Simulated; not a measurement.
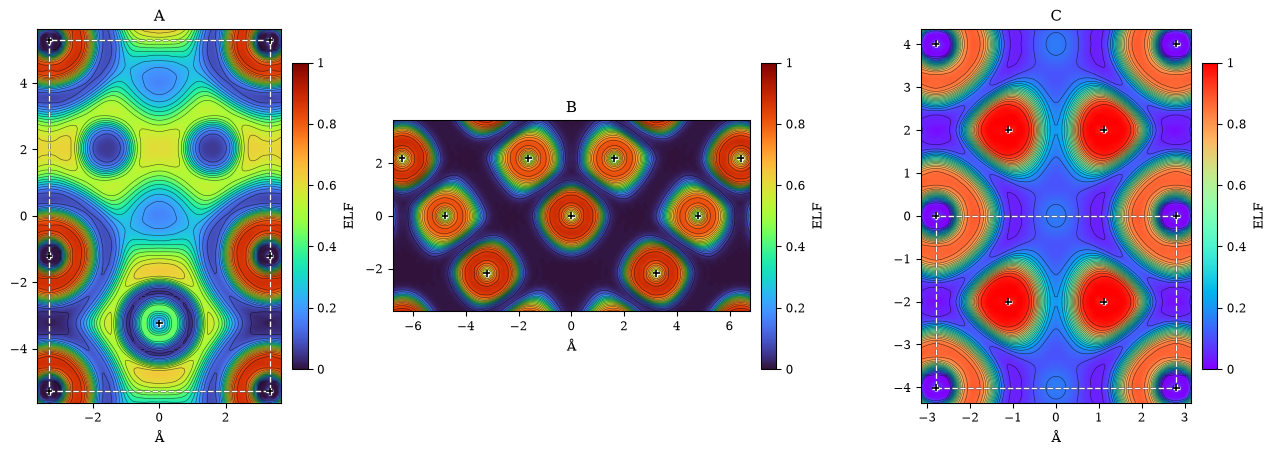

The electron localisation function of 3 systems, each on a plane through atoms (crosses mark nuclei in the plane).

These are results of DFT PBE, scalar-relativistic, plane waves, PAW, not measurements.

System 1: BaMg2, the (100) plane of the conventional cell. Space group P6₃/mmc.

```
Ba Mg
1.0
     6.65731    0.00000    0.00000
    -3.32865    5.76540    0.00000
     0.00000    0.00000   10.56626
Ba Mg
4 8
Direct
  0.33333 0.66667 0.05666
  0.66667 0.33333 0.55666
  0.33333 0.66667 0.44334
  0.66667 0.33333 0.94334
  0.00000 0.00000 0.00000
  0.00000 0.00000 0.50000
  0.83839 0.67677 0.25000
  0.16161 0.83839 0.75000
  0.32323 0.16161 0.25000
  0.16161 0.32323 0.75000
  0.83839 0.16161 0.25000
  0.67677 0.83839 0.75000
```

System 2: KF, the (110) plane of the conventional cell. Space group P6₃/mmc; a generated structure, not necessarily the stable one.

```cif
data_structure
_symmetry_space_group_name_H-M 'P 1'
_symmetry_Int_Tables_number 1
_cell_length_a 3.7828
_cell_length_b 3.7828
_cell_length_c 12.8568
_cell_angle_alpha 90.000
_cell_angle_beta 90.000
_cell_angle_gamma 120.000
_cell_volume 159.33
loop_
_atom_site_label
_atom_site_type_symbol
_atom_site_fract_x
_atom_site_fract_y
_atom_site_fract_z
_atom_site_occupancy
K1 K 0.33333 0.66667 0.25000 1
K2 K 0.66667 0.33333 0.75000 1
K3 K 0.00000 0.00000 0.00000 1
K4 K 0.00000 0.00000 0.50000 1
F1 F 0.33333 0.66667 0.62327 1
F2 F 0.66667 0.33333 0.12327 1
F3 F 0.33333 0.66667 0.87673 1
F4 F 0.66667 0.33333 0.37673 1
```

System 3: BaGa2H2, the (010) plane of the conventional cell. Space group Cmmm; a generated structure, not necessarily the stable one.

Match each panel to its system.

Answer. Panel A is system 1, BaMg2: the plane holds Ba and Mg. Panel B is system 2, KF: the plane holds K and F. K–F (2.70 Å): the ELF is about 0.05 at the midpoint (a closed-shell, largely ionic contact). Panel C is system 3, BaGa2H2: the plane holds Ba and H. Ba–H (2.62 Å): the ELF climbs to about 1 towards the hydrogen.

Wall times: PBE single point (8 atoms), 56 s; PBE cell relaxation (2 runs, 5 to 12 atoms), 1.9 to 2.6 min each. They ran on one thread of Arm Neoverse V2. Launch command: `dft run input.yaml --threads 1 --pin off --max-ram 2560MiB --backend cpu --events-out ev --progress --plain --runs-dir out`. This isn't a like-for-like benchmark. The hosts were shared, and the program was a development build.
